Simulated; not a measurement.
The calculation's input:

```
crystal:
  lattice:
    - [2.0990496144, 1.2118868599, 9.0547116803]
    - [-2.0990496144, 1.2118868599, 9.0547116803]
    - [0.0, -2.4237737198, 9.0547116803]
  atoms:
    - { symbol: Sr, position: [0.2473261385, 0.2473261385, 0.2473261385] }
    - { symbol: Sr, position: [0.7526738615, 0.7526738615, 0.7526738615] }
    - { symbol: B, position: [0.5, 0.5, 0.5] }
    - { symbol: Br, position: [0.0, 0.0, 0.0] }
    - { symbol: "N", position: [0.4500413434, 0.4500413434, 0.4500413434] }
    - { symbol: "N", position: [0.5499586566, 0.5499586566, 0.5499586566] }
basis:
  ecutwfc: 500
kpoints:
  mp_grid: { grid: [6, 6, 6] }
hamiltonian:
  xc: r2scan
scf:
  occupations: { method: gaussian, width: 0.02 }
output:
  forces: true
  stress: true
  eigenvalues: true
  write_density: true
  write_potential: true
  elf: true
  volumetric_format: npy
relax:
  adjacent_minimum: "off"
  f_tol: 0.01
  max_steps: 30
  cell: { stress_tol: 0.1, fix: [volume] }
```

Run with:

```sh
dft run input.yaml --threads 1 --pin off --max-ram 2560MiB --backend cpu --events-out ev --progress --plain --runs-dir out
```

Below, planes, directions and counts refer to the conventional cell (a = 4.19 Å, b = 4.19 Å, c = 27.22 Å, α = 90.00°, β = 90.00°, γ = 120.00°).

The fields are those of the relaxed geometry.

Space group R-3m; a structure from a database of computed crystals, not necessarily the ambient phase; changed on purpose from its base cell (volume × 1.06, shape and atoms relaxed); computed pressure about −2 GPa in this cell.

Level of theory: DFT r2SCAN, scalar-relativistic, plane waves, PAW.

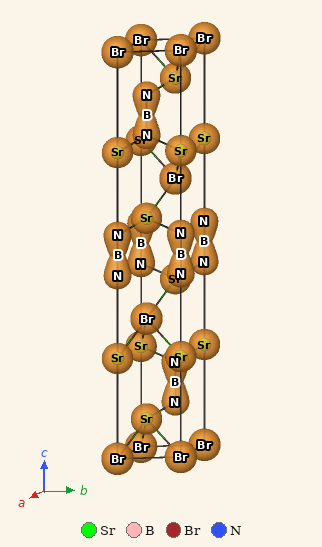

Sr$_{2}$BBrN$_{2}$. Isosurface of the valence charge density (pseudo) at 0.5 e/Å³ (orange), seen slightly off an axis. Sticks mark near contacts.

In a PAW calculation such maps are meaningful between the atoms, not at the nuclei.

**How is the density connected at this value?**

At this value the density breaks into separate islands; it holds about 70 % of the electrons treated as valence (semicore included). It bridges the shortest B–N (1.35 Å) contacts, where the density stays above the isovalue. It is pinched off along the shortest Sr–N (2.56 Å) and Sr–Br (3.38 Å) contacts. On the grid the lowest density along these lines, outside the cores, is 2 e/Å³ (B–N, 1.35 Å), 0.25 e/Å³ (Sr–N, 2.56 Å) and 0.08 e/Å³ (Sr–Br, 3.38 Å).

**Does the calculation make it a metal, or give it a gap?**

It is gapped, with a Kohn–Sham gap of 2.7 eV on the k-point mesh, an upper bound to the gap of this method.

Run time: the r2SCAN fixed-volume relaxation behind this (6 atoms in its input) took 2.9 min of wall time on one thread of AMD EPYC (Zen 3), with a peak memory of 0.8 GiB. The host was shared with other jobs. The program was a development build.
